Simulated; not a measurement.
**Ir: 6 runs along one coordinate**

System: Ir (C2/m, 2 atoms in the cell).
Method: DFT PBE, scalar-relativistic, plane waves, PAW, PAW set soft_1, no spin polarisation.

The 6 runs differ only in the geometry, by a shift of atoms along one path in a fixed cell. The shift s is measured from run 4: Ir2 moves along the Cartesian direction (0.74, −0.67, 0.00), and Ir1 with it in fixed proportion. The structure derives from an entry of the Crystallography Open Database.

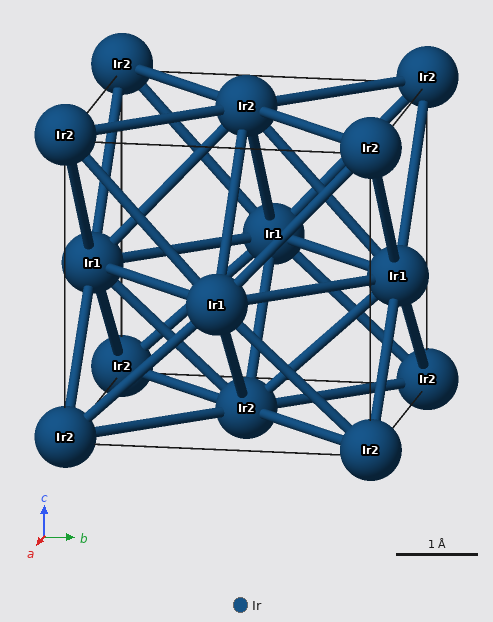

Figure 1. The structure of run 4 (ball-and-stick view of the cell 2 times as large as that of the calculation, set on its symmetry axes, seen slightly off an axis; atoms are numbered from 1 in the order of the input).

## Input of run 4
```yaml
crystal:
  lattice:
    - [0.0, -1.9351816027, -1.9351816027]
    - [0.0, 1.9351816027, -1.9351816027]
    - [3.8703632054, 0.0, 0.0]
  atoms:
    - { symbol: Ir, position: [0.5106449958, 0.4893550042, 0.4821722158] }
    - { symbol: Ir, position: [-0.0106449958, 0.0106449958, 0.0178277842] }
basis:
  ecutwfc: 420
kpoints:
  mp_grid: { grid: [16, 16, 12] }
hamiltonian:
  xc: pbe
  pseudopotentials: { kind: paw, paw: { folder: soft_1 } }
scf:
  occupations: { method: gaussian, width: 0.15 }
output:
  forces: true
  stress: true
  eigenvalues: true
```

Command:
```bash
dft run input.yaml --threads 2 --pin off --max-ram 4096MiB --backend cpu --events-out ev --progress --plain --runs-dir out
```

Run 5 differs from it as follows:
```diff
-    - { symbol: Ir, position: [0.5106449958, 0.4893550042, 0.4821722158] }
-    - { symbol: Ir, position: [-0.0106449958, 0.0106449958, 0.0178277842] }
+    - { symbol: Ir, position: [0.5053224979, 0.4946775021, 0.4762296211] }
+    - { symbol: Ir, position: [-0.0053224979, 0.0053224979, 0.0237703789] }
```

## Results, with one run withheld

```csv
run,shift s of Ir2 (Å),"free energy per atom, from the lowest run given (meV)",pressure (GPa),force along the path (eV/Å)
1,−0.0926,22.99,3.75,1.995
2,−0.0618,2.07,2.83,0.736
3,−0.0309,0.00,2.95,−0.468
4,0.0000,16.55,4.10,−1.680
5,0.0309,?,?,?
6,0.0618,108.95,9.56,−4.421
```

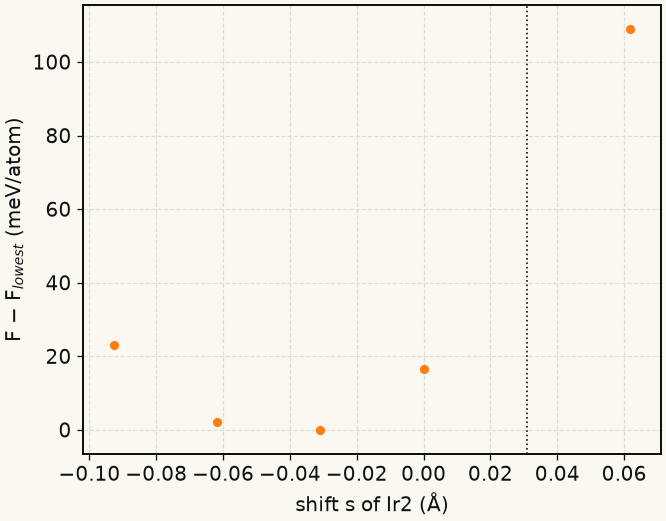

Figure 2. Free energy per atom of the runs given; the dotted line marks run 5.

Estimate the energy of run 5 from the others.

A cubic polynomial in the coordinate, fitted to the 5 runs given, misses them by at most 0.13 meV per atom. With x = s + 0.0247, it reads F = 1.6908 + 355.33 x + 10014 x² + 2454.9 x³ (meV per atom). At run 5 it gives 52.83 meV per atom, and the run itself gives 52.22. The slope of the fit gives a force −dF/ds of −2.983 eV/Å along the path (summed over the atoms that move), and the printed forces give −2.963 eV/Å. The fit has its minimum at s = −0.0426 Å.

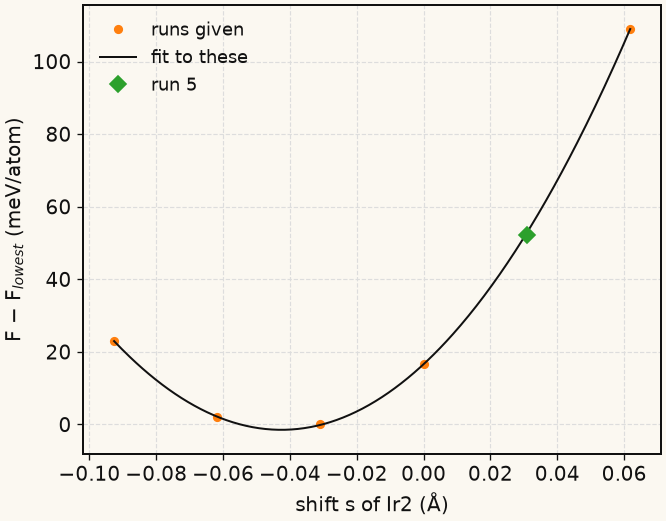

Figure 3. The fit and the withheld run.

## Output, shortened to warnings, some set-up lines, iterations and results (run 5)
```
Basis set: ecut = 420 eV, 569 PW (Γ), exchange–correlation on 40×40×54 points (8 copies of the dense FFT grid, shifted against one another)
Symmetry: 4 space group operations
k-points: 826 of 3072
Initial density: superposition of atomic densities (chi_scale 0.1, normalization cell)
[...]
SCF iter   1: F=—  HF=-23873.632925 eV  |F-HF|=—  |Δ(HF+E_count)|=         —  Δρ=4.83e-2  dr2=5.44e-1  ethr=3.10e-3  ⟨swp⟩=4.5  Hψ=66429  notcnv=0
SCF iter   2: F=—  HF=-23873.516364 eV  |F-HF|=—  |Δ(HF+E_count)|=   1.17e-1  Δρ=2.78e-2  dr2=1.85e-1  ethr=1.60e-3  ⟨swp⟩=2.0  Hψ=26653  notcnv=0  defer=37
SCF iter   3: F=—  HF=-23873.464066 eV  |F-HF|=—  |Δ(HF+E_count)|=   5.23e-2  Δρ=2.96e-3  dr2=5.09e-3  ethr=5.43e-4  ⟨swp⟩=2.0  Hψ=27836  notcnv=0  defer=37
SCF iter   4: F=—  HF=-23873.463168 eV  |F-HF|=—  |Δ(HF+E_count)|=   8.98e-4  Δρ=1.53e-3  dr2=1.53e-3  ethr=1.50e-5  ⟨swp⟩=2.1  Hψ=27797  notcnv=0  defer=37
SCF iter   5: F=—  HF=-23873.462863 eV  |F-HF|=—  |Δ(HF+E_count)|=   3.05e-4  Δρ=6.73e-4  dr2=3.20e-4  ethr=4.51e-6  ⟨swp⟩=2.4  Hψ=24557  notcnv=0  defer=37
SCF iter   6: F=—  HF=-23873.462786 eV  |F-HF|=—  |Δ(HF+E_count)|=   7.66e-5  Δρ=1.57e-4  dr2=1.83e-5  ethr=9.42e-7  ⟨swp⟩=2.0  Hψ=24536  notcnv=0  defer=37
SCF iter   7: F=—  HF=-23873.462783 eV  |F-HF|=—  |Δ(HF+E_count)|=   3.42e-6  Δρ=1.84e-5  dr2=2.33e-7  ethr=5.39e-8  ⟨swp⟩=2.0  Hψ=24646  notcnv=0  defer=43
SCF iter   8: F=-23873.462783 eV  HF=-23873.462783 eV  |F-HF|=6.15e-10  |Δ(HF+E_count)|=   5.41e-8  Δρ=2.16e-6  dr2=1.40e-9  ethr=2.94e-10  ⟨swp⟩=5.6  Hψ=72099  notcnv=0
SCF 1 converged in 8 iterations: F = -23873.462783 eV  dr2 = 1.40e-9
SCF converged after 8 iterations
Free energy (F): -23873.462783 eV
Harris-Foulkes:  -23873.462783 eV  (|F-HF|=6.15e-10)
Internal energy: -23873.440270 eV  (E = F + TS)
E sigma→0 (E₀):  -23873.451526 eV
Entropy (-TS):   -0.022513 eV (-11.257 meV/atom)
Fermi energy:    25.090211 eV
--- Per-component energies (eV) ---
  E_band       = -189.532296
  E_kinetic    = 1080.154558
  E_local      = -2292.240305  (includes V_loc(G=0)·N_el)
  E_nonlocal   = 379.854405
  E_hartree    = 858.689413
  E_xc         = -460.678766
  E_vxc        = -513.654093  (∫ρ·V_xc dr)
  E_paw        = -18530.348123  (= ΣΔE_a)
  E_vpaw       = -561.025604  (= ΣTr[D̂ρ^β])
  E_aug_tail   = 0.000714  (compensation charges beyond the density's cutoff)
  E_ewald      = -4908.872166
  E_smearing   = -0.022513  (= −TS)
  E_closure    = 0.000000  (closes the sum)
  Σ components = -23873.462783   (vs F -23873.462783, Δ=0.00e0)
--- Forces (eV/Å), atoms counted from 1 ---
  atom   1  Ir     2.29996386     0.34759761     0.00000000
  atom   2  Ir    -2.29996386    -0.34759761     0.00000000
  max |Σ_I F_I| component: 0.00e0 eV/Å
--- Stress (GPa, compression-positive) ---
        7.440988       2.369544       0.000000
        2.369544       5.888796       0.000000
        0.000000       0.000000       5.531266
  P = ⅓ Tr σ = 6.2870 GPa (62.870 kbar)
```

Notes: Spin–orbit coupling is left out, which matters for Ir.

Cost: 6 timed runs behind this (PBE single point; inputs of 2 atoms) took 12 to 23 s of wall time each (median 21 s), on 2 threads of Arm Neoverse N1. The hosts were shared, and the program was a development build.
